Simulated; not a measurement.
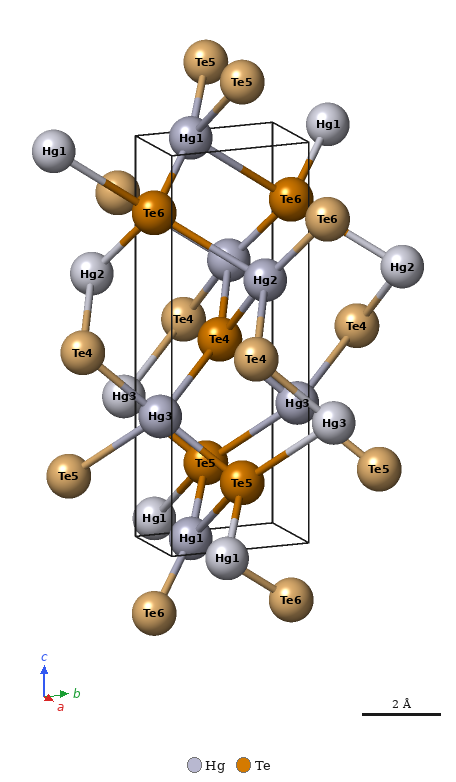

Fig. 1: The structure as given in the input (ball-and-stick view of the cell of the calculation, seen slightly off an axis; neighbours outside the cell are drawn fainter; atoms are numbered from 1 in the order of the input). Near neighbours in the crystal (not all of them lie inside the picture): Hg has 4 Te at 2.74 to 3.36 Å; Te has 4 Hg at 2.74 to 3.36 Å.

## Geometry relaxation of HgTe

- system: HgTe (P3₁21, 6 atoms in the cell)
- method: DFT PBE, scalar-relativistic, plane waves, PAW, no spin polarisation

The structure derives from a Materials Project entry. Figures and captions count atoms from 1; the log counts them from 0 in places.

### Output
```
Engine: dft, x86_64-unknown-linux-gnu
Pseudopotentials: kind: paw
Pseudopotential: Hg, paw, valence charge 20, recommended cutoff 420 eV (normal), Hg.paw
Pseudopotential: Te, paw, valence charge 16, recommended cutoff 420 eV (normal), Te.paw
Functional definition: PBE
  parameter kappa = 0.804
  parameter beta = 0.06672455060314922
  exchange = pbe_x(kappa = kappa, mu = beta*pi^2/3)
  correlation = pbe_c(beta = beta)
Crystal: 6 atoms, lattice volume = 201.445 Å³
Basis set: ecut = 420 eV, 3929 PW (Γ), exchange–correlation on 64×64×144 points (8 copies of the dense FFT grid, shifted against one another)
Bands: 65, of which v1, the nominal top of the filled ones, is band 54 counted from 1 (53 counted from 0)
Symmetry: 6 space group operations
Space group: P3121 (ITA 152), of the structure as read, at distance tolerance 5.9e-5 Å
k-points: 69 of 576 (time reversal used)
Non-local potential: Hg, projectors of the file, l = 0: 3, l = 1: 2, l = 2: 2, l = 3: 1
Non-local potential: Te, projectors of the file, l = 0: 2, l = 1: 2, l = 2: 2, l = 3: 2
PAW form: soft (Blöchl's): semilocal exchange-correlation on the pseudo side does not see the compensation charge
PAW one-centre angular grid: Hg, 590 points (default); XC on 64 Gauss nodes
PAW one-centre angular grid: Te, 590 points (default); XC on 64 Gauss nodes
Initial density: superposition of atomic densities (neutral atoms: chi_scale 0, normalization atom), corrected by the library's trained network
Initial wavefunctions: pseudopotential atomic-orbital guess
Functional: x = pbe(κ = 0.804, μ = 0.2195149727645171), c = pbe(β = 0.06672455060314922)
SCF iter   1: F=—  HF=-62380.905889 eV  |F-HF|=—  |Δ(HF+E_count)|=         —  Δρ=1.17e-3  dr2=3.62e-3  ethr=1.77e-3  ⟨swp⟩=6.7  Hψ=17659  notcnv=0  defer=29
preconditioner: auto → Resta (q_TF=auto, 2.459 Å⁻¹)  ε∞=4.8  [insulator: Δε(μ)=0.600 eV  Ē_g=9.902 eV  σ=0.020 eV  W_gap=1.00  n_scr=50 (ndim 8)  ℏωp=19.2 eV  f_vac=0.080  D(μ)=0.00/eV (n_scr^D=0)  ε∞_Penn≈4.8]
SCF iter   2: F=—  HF=-62380.907615 eV  |F-HF|=—  |Δ(HF+E_count)|=   1.73e-3  Δρ=5.91e-4  dr2=6.39e-4  ethr=3.35e-6  ⟨swp⟩=3.1  Hψ=9022  notcnv=0  defer=347
SCF iter   3: F=—  HF=-62380.908068 eV  |F-HF|=—  |Δ(HF+E_count)|=   4.53e-4  Δρ=2.07e-4  dr2=9.90e-5  ethr=5.92e-7  ⟨swp⟩=2.3  Hψ=6317  notcnv=0  defer=347
SCF iter   4: F=—  HF=-62380.908289 eV  |F-HF|=—  |Δ(HF+E_count)|=   2.21e-4  Δρ=5.00e-5  dr2=5.94e-6  ethr=9.17e-8  ⟨swp⟩=2.0  Hψ=5991  notcnv=0  defer=347
SCF iter   5: F=—  HF=-62380.908294 eV  |F-HF|=—  |Δ(HF+E_count)|=   5.38e-6  Δρ=1.63e-5  dr2=6.02e-7  ethr=5.50e-9  ⟨swp⟩=2.0  Hψ=5991  notcnv=0  defer=347
SCF iter   6: F=-62380.908295 eV  HF=-62380.908295 eV  |F-HF|=2.56e-8  |Δ(HF+E_count)|=   5.56e-7  Δρ=4.67e-6  dr2=4.66e-8  ethr=9.26e-11  ⟨swp⟩=15.8  Hψ=35122  notcnv=0
SCF 1 converged in 6 iterations: F = -62380.908295 eV  dr2 = 4.66e-8
  greatest PAW one-centre occupation: 1.000 electrons in one spin orbital (limit 2), on the Hg atom at site 2 (counted from 0), in its partial waves of l = 0
relax step   1: F+E_penalty+E_count = -62380.90829507 eV  Δ(F+E_penalty+E_count) = +0.000e0 eV  max|allowed force component| = 4.218e-3 eV/Å  Δτ_max = 0.0000 Å  P = +0.012 GPa  Ω = 201.445 Å³  (6 SCF iters, dr2 threshold 1.00e-7 eV, accepted)
Initial density: handed on by an earlier stage of this run
Initial wavefunctions: pseudopotential atomic-orbital guess (no wavefunctions were taken with the density)
iter 1 solved again at ethr=3.90e-7 eV; its pass at ethr=3.10e-3 eV (dr2=4.22e-4 eV) is discarded
SCF iter   1: F=—  HF=-62380.908146 eV  |F-HF|=—  |Δ(HF+E_count)|=         —  Δρ=4.77e-6  dr2=4.58e-8  ethr=3.90e-7  ⟨swp⟩=4.0  Hψ=29807  notcnv=0
eigensolver tolerance schedule: the retry pair's looser diagonalisation over-reported the residual by 9212.46 of it (diagonalisation noise at an unbounded share of the residual, at the tolerance the schedule requests for it); recorded, not acted on — ethr = c·dr2/N_el stays at c = 1.0e-1
preconditioner: auto → Resta (q_TF=auto, 2.459 Å⁻¹)  ε∞=4.8  [insulator: Δε(μ)=0.596 eV  Ē_g=9.904 eV  σ=0.020 eV  W_gap=1.00  n_scr=50 (ndim 8)  ℏωp=19.2 eV  f_vac=0.079  D(μ)=0.00/eV (n_scr^D=0)  ε∞_Penn≈4.8]
SCF iter   2: F=—  HF=-62380.908295 eV  |F-HF|=—  |Δ(HF+E_count)|=   1.49e-4  Δρ=2.43e-6  dr2=1.82e-8  ethr=4.24e-11  ⟨swp⟩=3.3  Hψ=9934  notcnv=0
SCF iter   3: F=—  HF=-62380.908295 eV  |F-HF|=—  |Δ(HF+E_count)|=   1.89e-8  Δρ=9.66e-7  dr2=3.54e-9  ethr=1.69e-11  ⟨swp⟩=2.0  Hψ=6264  notcnv=0
SCF iter   4: F=—  HF=-62380.908295 eV  |F-HF|=—  |Δ(HF+E_count)|=   4.50e-9  Δρ=3.93e-7  dr2=3.62e-10  ethr=3.28e-12  ⟨swp⟩=2.0  Hψ=6348  notcnv=0
SCF iter   5: F=-62380.908295 eV  HF=-62380.908295 eV  |F-HF|=2.91e-11  |Δ(HF+E_count)|=  3.20e-10  Δρ=1.11e-7  dr2=3.14e-11  ethr=1.00e-12  ⟨swp⟩=5.2  Hψ=23102  notcnv=0
SCF 2 converged in 5 iterations: F = -62380.908295 eV  dr2 = 3.14e-11
relax step   2: F+E_penalty+E_count = -62380.90829508 eV  Δ(F+E_penalty+E_count) = -1.534e-8 eV  max|allowed force component| = 4.229e-3 eV/Å  Δτ_max = 0.0000 Å  P = +0.012 GPa  Ω = 201.445 Å³  stress off target by 2.93e-2 GPa  SCF on the basis re-selected at this cell (its energy is not comparable with the rows above)  (5 SCF iters)
```

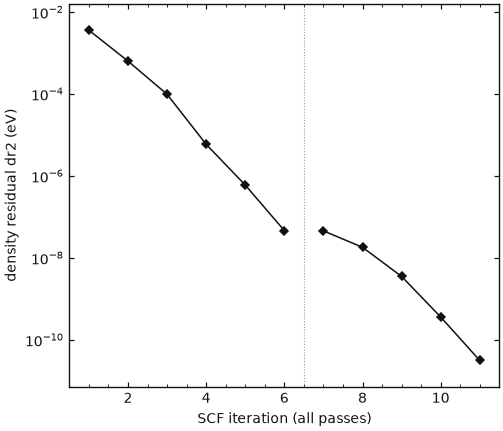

Fig. 2: Convergence of the self-consistent field: density residual dr2 against the SCF iteration. The dotted lines part the SCF passes of the relaxation: geometry steps, rejected trials and re-solves on a re-selected basis. The passes take 6 and 5 iterations.

```
basis re-selected at this cell: Δ(F+E_penalty+E_count) = -1.534e-8 eV, ΔP = +0.000 GPa vs the last step (what re-selecting the basis moved, of the pressure what is left beyond the Pulay correction that the steps carried, after the strain that the cell walked since its last selection, with what the two solves' SCF thresholds leave and, on support functions, any second-order correction that the steps lacked; it is no measure of the basis error at this ecutwfc). This SCF's stress stands 2.93e-2 GPa from its target on what of the cell is left free (relax.cell.stress_tol is 5.00e-2 GPa) and its largest allowed force component is 4.23e-3 eV/Å (relax.f_tol is 5.00e-3 eV/Å): within both
SCF converged after 5 iterations
Free energy (F): -62380.908295 eV
Harris-Foulkes:  -62380.908295 eV  (|F-HF|=2.91e-11)
Internal energy: -62380.908295 eV  (E = F + TS)
E sigma→0 (E₀):  -62380.908295 eV
Fermi energy:    8.927068 eV
--- Per-component energies (eV) ---
  E_band       = -2295.462875
  E_kinetic    = 2349.211996
  E_local      = -13643.114824  (includes V_loc(G=0)·N_el)
  E_nonlocal   = -713.436762
  E_hartree    = 6636.415035
  E_xc         = -1031.916458
  E_vxc        = -1096.120550  (∫ρ·V_xc dr)
  E_paw        = -43820.584523  (= ΣΔE_a)
  E_vpaw       = -2464.834987  (= ΣTr[D̂ρ^β])
  E_aug_tail   = 0.002238  (compensation charges beyond the density's cutoff)
  E_ewald      = -12157.484998
  E_smearing   = -0.000000  (= −TS)
  E_closure    = 0.000000  (closes the sum)
  Σ components = -62380.908295   (vs F -62380.908295, Δ=0.00e0)
--- Forces (eV/Å), atoms counted from 1 ---
  atom   1  Hg    -0.00111281    -0.00192745     0.00000000
  atom   2  Hg    -0.00111281     0.00192745    -0.00000000
  atom   3  Hg     0.00222562    -0.00000000     0.00000000
  atom   4  Te     0.00211469     0.00366275    -0.00000000
  atom   5  Te     0.00211469    -0.00366275     0.00000000
  atom   6  Te    -0.00422938     0.00000000     0.00000000
  max |Σ_I F_I| component: 4.51e-17 eV/Å
--- Stress (GPa, compression-positive) ---
        0.029260      -0.000000      -0.000000
       -0.000000       0.029260      -0.000000
       -0.000000       0.000000      -0.023649
  P = ⅓ Tr σ = 0.0116 GPa (0.116 kbar)
--- Band table (eV; the first three rows and the last of 69) ---
  k-point 0: bands = ["-106.0555", "-106.0555", "-106.0555", "-54.5914", "-54.5914", "-54.5913", "-54.4662", "-54.4662", "-54.4662", "-54.4576", "-54.4576", "-54.4575", "-27.9410", "-27.9410", "-27.9401", "-27.9386", "-27.9385", "-27.9385", "-27.8455", "-27.8455", "-27.8455", "-27.8008", "-27.8006", "-27.8006", "-27.7852", "-27.7852", "-27.7849", "-3.0545", "-2.2475", "-2.2475", "1.4931", "1.4931", "1.7598", "1.7802", "1.7802", "1.9086", "1.9861", "1.9861", "1.9873", "2.1596", "2.1596", "2.1860", "2.2181", "2.2181", "2.2418", "4.2781", "4.2781", "6.7423", "6.9851", "7.4296", "7.4296", "8.4390", "8.4390", "8.4848", "9.2250", "10.7488", "10.7488", "11.7014", "11.7014", "12.5655", "13.1623", "13.1623", "13.9331", "15.1399", "15.4136"]
  k-point 1: bands = ["-106.0555", "-106.0555", "-106.0555", "-54.5914", "-54.5914", "-54.5913", "-54.4662", "-54.4662", "-54.4662", "-54.4576", "-54.4576", "-54.4575", "-27.9412", "-27.9408", "-27.9402", "-27.9385", "-27.9385", "-27.9385", "-27.8455", "-27.8455", "-27.8455", "-27.8008", "-27.8007", "-27.8006", "-27.7852", "-27.7851", "-27.7850", "-2.9954", "-2.5604", "-1.9689", "1.2831", "1.6315", "1.7350", "1.7888", "1.8340", "1.9212", "1.9440", "1.9861", "2.0063", "2.1511", "2.1761", "2.1766", "2.2036", "2.2343", "2.2450", "3.9579", "4.8210", "6.2552", "7.2122", "7.3940", "7.4360", "8.3435", "8.4246", "8.5688", "9.5043", "10.4894", "10.8252", "11.2607", "12.4260", "12.6107", "12.9175", "13.4692", "13.8732", "14.9252", "15.0864"]
  k-point 2: bands = ["-106.0555", "-106.0555", "-106.0555", "-54.5914", "-54.5914", "-54.5914", "-54.4662", "-54.4662", "-54.4662", "-54.4576", "-54.4576", "-54.4576", "-27.9412", "-27.9404", "-27.9404", "-27.9385", "-27.9385", "-27.9385", "-27.8455", "-27.8455", "-27.8455", "-27.8007", "-27.8007", "-27.8006", "-27.7853", "-27.7850", "-27.7850", "-2.8241", "-2.8241", "-1.8508", "1.1779", "1.6894", "1.6894", "1.8077", "1.9045", "1.9045", "1.9158", "1.9974", "1.9974", "2.1598", "2.1598", "2.1856", "2.1962", "2.2448", "2.2448", "3.8559", "5.5242", "5.5242", "7.3676", "7.3676", "7.3767", "8.3481", "8.3481", "8.6291", "10.0358", "10.0358", "10.7994", "11.1496", "12.7207", "12.7207", "13.3251", "13.3251", "13.6481", "14.7672", "14.7672"]
  k-point 68: bands = ["-106.0555", "-106.0555", "-106.0555", "-54.5915", "-54.5914", "-54.5914", "-54.4662", "-54.4662", "-54.4662", "-54.4576", "-54.4576", "-54.4576", "-27.9417", "-27.9402", "-27.9402", "-27.9385", "-27.9385", "-27.9382", "-27.8453", "-27.8453", "-27.8453", "-27.8007", "-27.8006", "-27.8006", "-27.7853", "-27.7853", "-27.7846", "-2.3078", "-2.3078", "-2.0778", "1.2723", "1.8626", "1.8626", "1.8981", "1.9771", "1.9771", "1.9866", "2.0660", "2.0660", "2.2194", "2.2286", "2.2286", "2.2665", "2.3338", "2.3338", "3.9114", "4.2492", "4.2492", "6.1062", "6.1062", "6.4962", "6.4962", "6.7522", "7.8108", "10.4224", "10.7833", "10.7833", "12.5219", "12.6300", "12.6300", "14.0515", "14.4805", "14.4805", "15.1591", "16.4281"]
--- Relaxed structure (1 steps of the walk, 1 accepted, 1 SCFs on fresh bases) ---
  F+E_penalty+E_count = -62380.90829508 eV   max|allowed force component| = 4.229e-3 eV/Å   (the final SCF, on the basis selected at the relaxed cell)
  cell:  # Å, volume = 201.4453 Å³
    - [4.725751930502105, -2.8867493611363336e-11, 0.0]
    - [-2.3628759652260527, 4.0926212238126105, 0.0]
    - [0.0, 0.0, 10.4156075633]
  atoms:
    - { symbol: Hg, position: [0.3186779316, 0.3186779316, 0.0] }
    - { symbol: Hg, position: [5.551115123125783e-17, 0.6813220684000001, 0.6666666666666669] }
    - { symbol: Hg, position: [0.6813220684, -8.077935669463161e-28, 0.3333333333333334] }
    - { symbol: Te, position: [0.4866017020000001, 0.48660170200000014, 0.5000000000000001] }
    - { symbol: Te, position: [5.551115123125783e-17, 0.513398298, 0.1666666666666667] }
    - { symbol: Te, position: [0.513398298, 0.0, 0.8333333333333335] }
```

### Trajectory as extended XYZ (Å, eV, eV/Å), 2 frames, from step=1 to step=2
```
6
Lattice="4.7258 0.0000 0.0000 -2.3629 4.0926 0.0000 0.0000 0.0000 10.4156" Properties=species:S:1:pos:R:3:forces:R:3 step=1 energy=-62380.90830 pressure_GPa=0.01
Hg    0.7530    1.3042    0.0000   -0.0011  -0.0019   0.0000
Hg   -1.6099    2.7884    6.9437   -0.0011   0.0019   0.0000
Hg    3.2198    0.0000    3.4719    0.0022   0.0000   0.0000
Te    1.1498    1.9915    5.2078    0.0021   0.0037   0.0000
Te   -1.2131    2.1011    1.7359    0.0021  -0.0037   0.0000
Te    2.4262    0.0000    8.6797   -0.0042   0.0000   0.0000
6
Lattice="4.7258 0.0000 0.0000 -2.3629 4.0926 0.0000 0.0000 0.0000 10.4156" Properties=species:S:1:pos:R:3:forces:R:3 step=2 energy=-62380.90830 pressure_GPa=0.01
Hg    0.7530    1.3042    0.0000   -0.0011  -0.0019   0.0000
Hg   -1.6099    2.7884    6.9437   -0.0011   0.0019   0.0000
Hg    3.2198    0.0000    3.4719    0.0022   0.0000   0.0000
Te    1.1498    1.9915    5.2078    0.0021   0.0037   0.0000
Te   -1.2131    2.1011    1.7359    0.0021  -0.0037   0.0000
Te    2.4262    0.0000    8.6797   -0.0042   0.0000   0.0000
```

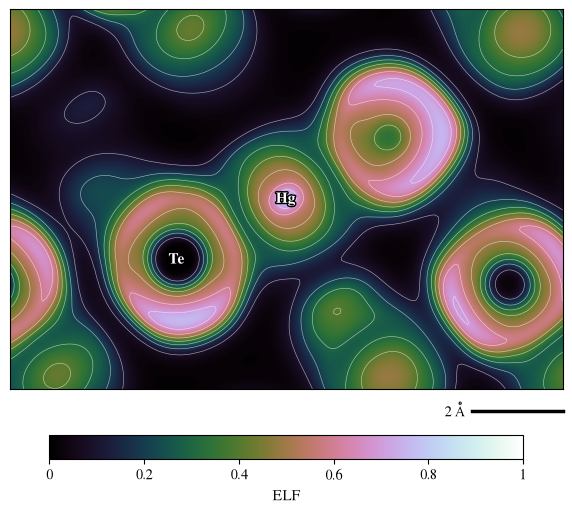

Fig. 3: Electron localisation function on the (111) plane of the conventional cell. Atoms in the plane: Hg and Te. Hg–Te (2.74 Å): the ELF peaks at about 0.60 in the valence shell of Te, 1.2 Å from its nucleus, and drops to about 0.30 between the two atoms. The strong features right at Hg lie inside the PAW spheres (semicore, d or f shells) and say nothing about bonding. In a PAW calculation such maps are meaningful between the atoms, not at the nuclei.

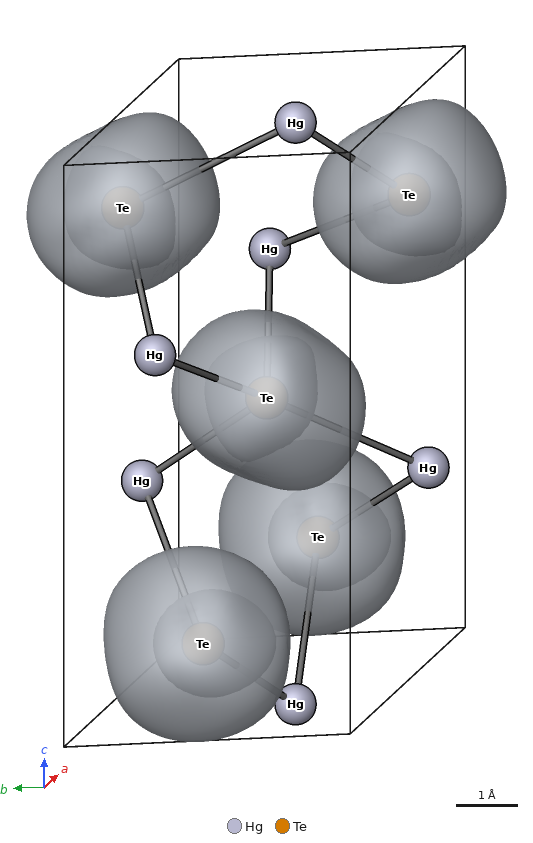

Fig. 4: Isosurface of the electron localisation function at 0.5 (grey), seen at an oblique angle. Core shells and regions of very low density are left out. Sticks mark near contacts. The outline is the cell set on symmetry axes. Profiles from the grid: Hg–Te (2.74 Å): the ELF peaks at about 0.60 in the valence shell of Te, 1.2 Å from its nucleus, and drops to about 0.30 between the two atoms.

This output came from the following input.

### The input
```yaml
crystal:
  lattice:
    - [4.7257519305, 0.0, 0.0]
    - [-2.3628759652, 4.0926212238, 0.0]
    - [0.0, 0.0, 10.4156075633]
  atoms:
    - { symbol: Hg, position: [0.3186779316, 0.3186779316, 0.0] }
    - { symbol: Hg, position: [0.0, 0.6813220684, 0.6666666667] }
    - { symbol: Hg, position: [0.6813220684, 0.0, 0.3333333333] }
    - { symbol: Te, position: [0.486601702, 0.486601702, 0.5] }
    - { symbol: Te, position: [0.0, 0.513398298, 0.1666666667] }
    - { symbol: Te, position: [0.513398298, 0.0, 0.8333333333] }
basis:
  ecutwfc: 420
kpoints:
  mp_grid: { grid: [12, 12, 4] }
hamiltonian:
  xc: pbe
scf:
  occupations: { method: gaussian, width: 0.02 }
output:
  forces: true
  stress: true
  eigenvalues: true
  write_density: true
  write_potential: true
  elf: true
  volumetric_format: npy
relax:
  adjacent_minimum: "off"
  f_tol: 0.005
  max_steps: 80
  cell: { stress_tol: 0.05 }
```

Launch command:
```bash
dft run input.yaml --threads 1 --pin off --max-ram 2560MiB --backend cpu --events-out ev --progress --plain --runs-dir out
```

### Key numbers

```tsv
quantity	value
outcome	converged
space group (tolerance 0.01 Å)	P3₁21 (152)
electrons treated	108
free energy	−62380.9083 eV
Fermi energy	8.927 eV
gap on the k-point mesh	0.60 eV
pressure	0.01 GPa
final volume	201.45 Å³
largest force (length of the vector) at the end	0.004 eV/Å
final cell	a = 4.726 Å, b = 4.726 Å, c = 10.416 Å, α = 90.00°, β = 90.00°, γ = 120.00°
hardware	1 thread of Intel Xeon @ 2.90GHz (Ice Lake), 192 GiB of memory available, shared host
wall time	2.2 min
peak memory	0.91 GiB
```

Spin–orbit coupling is left out, which matters for Hg.
